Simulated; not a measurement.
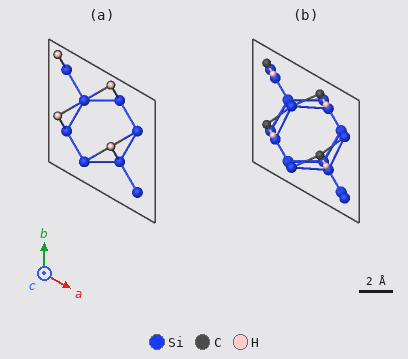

The structure of a slab of composition Si₁₀HC (cut from the P6_3/mmc phase) before (left) and after (right) a constrained relaxation, at one scale.

Style: ball-and-stick. Shown: the 2 × 2 repeat of the cell, outlined in the plane, without the vacuum, along the c axis.

Case: CH put at a bridge Si-Si site. The slab is the (0 0 1) face of Si with CH on it. 5 atoms are held fixed.

All numbers below come from DFT PBEsol, scalar-relativistic, plane waves, PAW.

Input file:
```yaml
crystal:
  lattice:
    - [3.8248883545, 0.0, 0.0]
    - [-1.9124441773, 3.3124504817, 0.0]
    - [0.0, 0.0, 33.545432599]
  atoms:
    - { symbol: Si, position: [0.3333333333, 0.6666666667, 0.2533876996] }
    - { symbol: Si, position: [0.6666666667, 0.3333333333, 0.2771414802] }
    - { symbol: Si, position: [0.6666666667, 0.3333333333, 0.3476524086] }
    - { symbol: Si, position: [0.3333333333, 0.6666666667, 0.371406189] }
    - { symbol: Si, position: [0.3333333333, 0.6666666667, 0.4419171174] }
    - { symbol: Si, position: [0.6666666667, 0.3333333333, 0.4657891345] }
    - { symbol: Si, position: [0.6666666667, 0.3333333333, 0.5364842437] }
    - { symbol: Si, position: [0.3333333333, 0.6666666667, 0.5597071144] }
    - { symbol: Si, position: [0.3333333333, 0.6666666667, 0.6312800744] }
    - { symbol: Si, position: [0.6666666667, 0.3333333333, 0.651191461] }
    - { symbol: C, position: [0.1666666667, -0.1666666667, 0.6768283342], spin: 1.0 }
    - { symbol: H, position: [0.1666666667, -0.1666666667, 0.7096196835] }
basis:
  ecutwfc: 420
kpoints:
  mp_grid: { grid: [9, 9, 1] }
hamiltonian:
  xc: pbesol
scf:
  occupations: { method: gaussian, width: 0.05 }
output:
  forces: true
  eigenvalues: true
  populations: true
  write_density: true
  write_potential: true
  elf: true
  volumetric_format: npy
magnetization:
  spin_polarized: true
relax:
  adjacent_minimum: "off"
  f_tol: 0.03
  max_steps: 70
  constraints: [{ sites: [0, 1, 2, 3, 4] }]
efield:
  axis: 3
  dipole_correction: true
  ramp_width: 0.04
```

Command:
```bash
dft run input.yaml --threads 1 --pin off --max-ram 2560MiB --backend cpu --events-out ev --progress --plain --runs-dir out
```

What changed between the two?

After 9 geometry steps the energy has fallen by 1.150 eV per cell of the calculation. Largest force component left free by the constraints: 1.7 eV/Å at the start, 0.013 eV/Å at the end. H12 moves most: 1.45 Å at 75° to the normal (−c side). By element the largest moves are H 1.45 Å, C 0.63 Å, Si 0.61 Å. The cell doesn't change. Near-neighbour distances that change, for instance: Si9–Si10 2.307 → 2.524 Å, Si10–C11 2.097 → 2.009 Å, Si8–Si9 2.401 → 2.318 Å, Si9–C11 1.885 → 1.934 Å. Among the angles between lasting bonds that change: Si9–C11–H12 144.1° → 102.0°, Si8–Si9–Si10 106.8° → 132.9°, Si7–Si8–Si9 109.4° → 94.0°. The run took 23 min on 1 thread of Arm Neoverse V2 (shared host), peak memory 0.97 GiB.

Limits of the set-up: the periodic images lie only 3.8 Å apart, so the values are limited by the cell's size.
